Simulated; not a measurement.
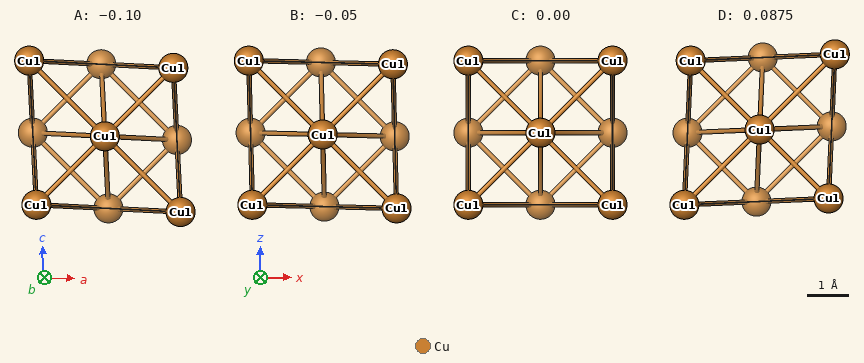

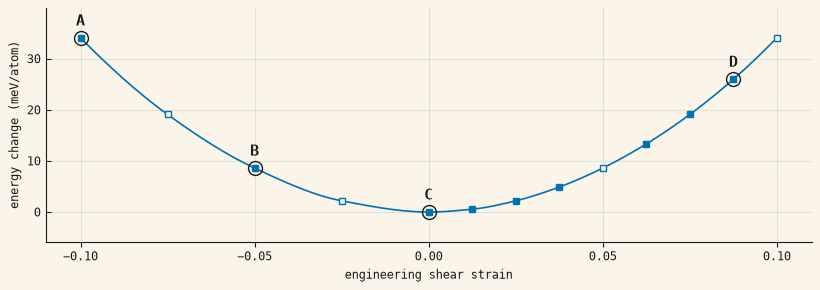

A scan of a crystal of Cu (Fm-3m): the cell is strained in shear in the xz plane, with the atoms kept at their fractional coordinates. x, y and z are the Cartesian axes of the input. The lettered frames are marked on the plot. Hollow markers are points alike by symmetry, not computed again. The picture is a ball-and-stick view of the conventional cell (4 times the calculation's cell), seen along the b axis. Lengths and directions refer to the drawn axes.

Level of theory: DFT PBEsol, scalar-relativistic, plane waves, PAW. Set-up: plane-wave cutoff 420 eV; k-point mesh 28 × 28 × 28; occupations gaussian; smearing width 0.15 eV; no spin polarisation. Energies (free energies at the smearing named) are counted from the relaxed crystal.

What does the scan show?

Answer. The lowest computed point lies at the strain 0.00 (0.0 meV/atom). The end points stand at 34.1 meV/atom (−0.10) and 34.1 meV/atom (0.10). The curvature at zero strain, (1/V) d²E/dε², is about 99 GPa; it is C₅₅ with clamped ions. The distortion takes the space group from Fm-3m to Immm. At the strain −0.10 the cell of the drawing goes a 3.563 → 3.568 Å, c 3.563 → 3.568 Å, β 90.0° → 95.7°.

Time and hardware: 9 of the runs behind this (PBEsol single point) took 4.6 to 17 s of wall time each (median 12 s), on 1 to 2 threads of AMD EPYC 9R45 (Zen 5) or Intel Xeon Platinum 8259CL (Skylake/Cascade Lake). The hosts were shared with other jobs. The program was a development build.
